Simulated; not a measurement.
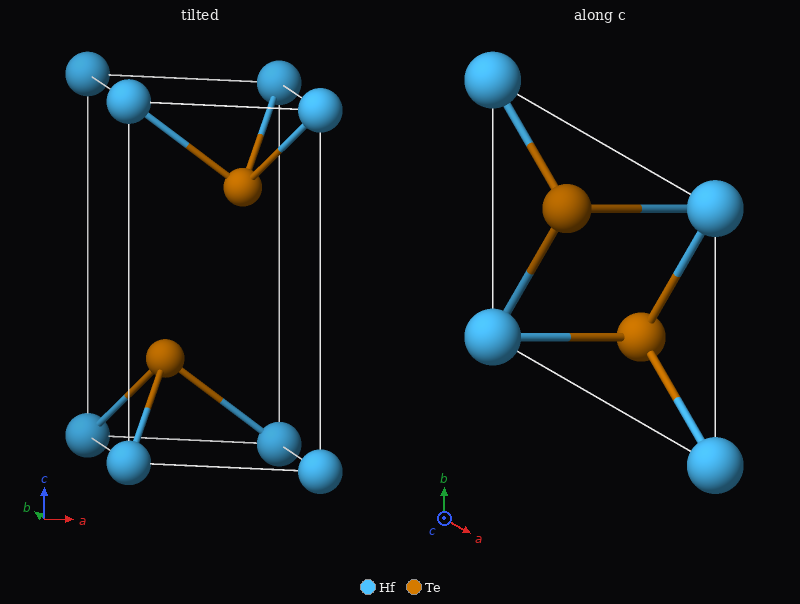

Structure drawing (ball-and-stick), viewed slightly off an axis and along the c axis. Thin lines show the conventional unit cell, with boundary atoms drawn in all their periodic places.

HfTe$_{2}$, cadmium iodide (CdI₂, 1T) type, space group P-3m1 (No. 164), a = 3.976 Å, b = 3.976 Å, c = 7.196 Å, α = 90.00°, β = 90.00°, γ = 120.00°. Source of the structure: a structure listed in the Materials Project. Earlier steps of the study, as a rule a relaxation of our own, may have changed the cell and positions, so they can lie some per cent off the listed ones. A calculation with the program used it as input.

This one geometry was computed with an electronic-structure code (DFT, plane waves, PAW) at three levels of theory: PBE, PBE with spin-orbit coupling and r2SCAN.

How does the band gap change with the level of theory?

All levels give a metal.

Collect the results in a table.

| level | cutoff (eV) | k-mesh of the run's cell | gap (eV) | pressure (GPa) |
| --- | --- | --- | --- | --- |
| PBE | 420 | 12×12×8 | metal | 0.0 |
| PBE with spin-orbit coupling | 420 | 12×12×8 | metal | -0.1 |
| r2SCAN | 500 | 12×12×8 | metal | -0.4 |

Gaps are taken on the k-mesh, the band path or extra points of each run.

Wall-clock times with 3 atoms in the input: PBE single point, 45 s; r2SCAN single point, 74 s; PBE single point with spin-orbit coupling, 1.9 min. They ran on one thread of AMD EPYC 9R45 (Zen 5). This isn't a like-for-like benchmark. The hosts were shared, so the times are rough. The program was a development build.
